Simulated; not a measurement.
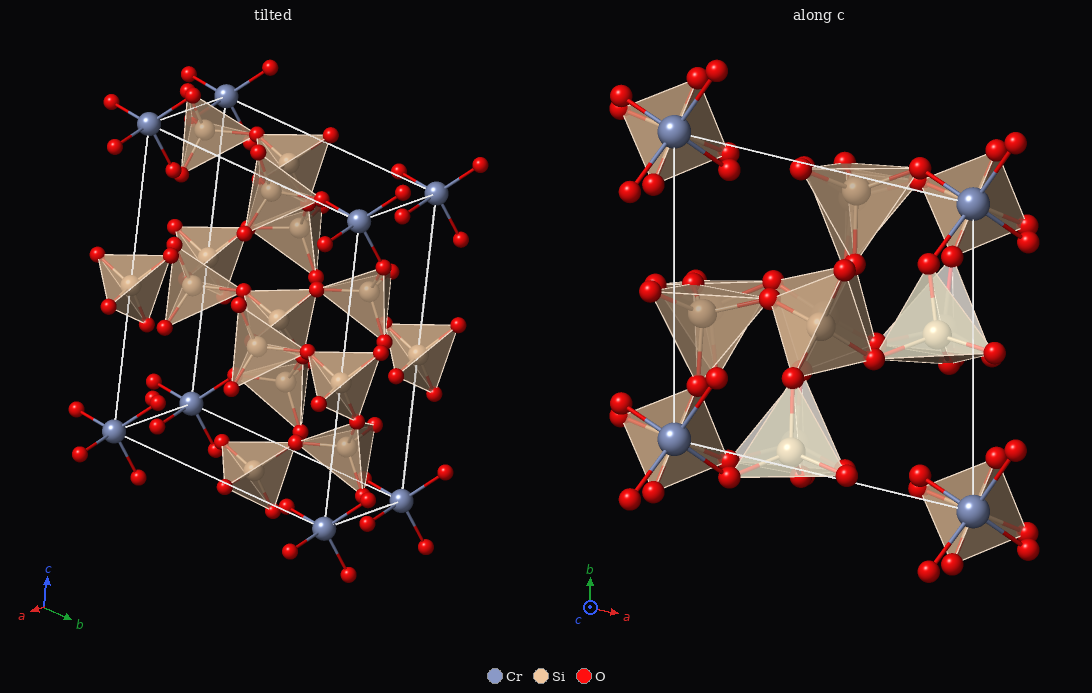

Shown here is a polyhedral view of the crystal, taken slightly off an axis and along the c axis. The edges of the cell (the run's own, in a reduced setting) are marked. Some atoms of the next cells are drawn as well.

Unit-cell dimensions: a = 7.309 Å, b = 7.309 Å, c = 9.832 Å, α = 109.65°, β = 109.65°, γ = 95.47°.

Bonding distances used: Cr–O up to 2.67 Å, O–Si up to 2.05 Å (cut-off distances).

The composition is CrSi$_{11}$O$_{24}$.

What are the neighbours of Cr?

Four O in a distorted tetrahedral arrangement at about 1.8 Å.

What lies around Si?

Each Si has four O in a tetrahedral arrangement at about 1.6 Å.

Is the bonded network molecular, chain-like, layered or three-dimensional?

The bonds build a three-dimensional framework.

What polyhedra appear, and what do they share?

The polyhedra are SiO4 tetrahedra; they share corners.

Origin of the cell: a structure as deposited in the Crystallography Open Database, repeated into a supercell with a point defect put in. The atoms were relaxed in a fixed cell with DFT, PBE, plane-wave PAW, scalar-relativistic.

Timing: the run behind this (36 atoms in its input) took 20 min of wall time on 4 threads of Arm Neoverse V2, with a peak memory of 3.1 GiB. Launch command: `dft run input.yaml --threads 4 --pin off --max-ram 10240MiB --backend cpu --events-out ev --progress --plain --runs-dir out`. The host was shared with other jobs. The program was a development build.
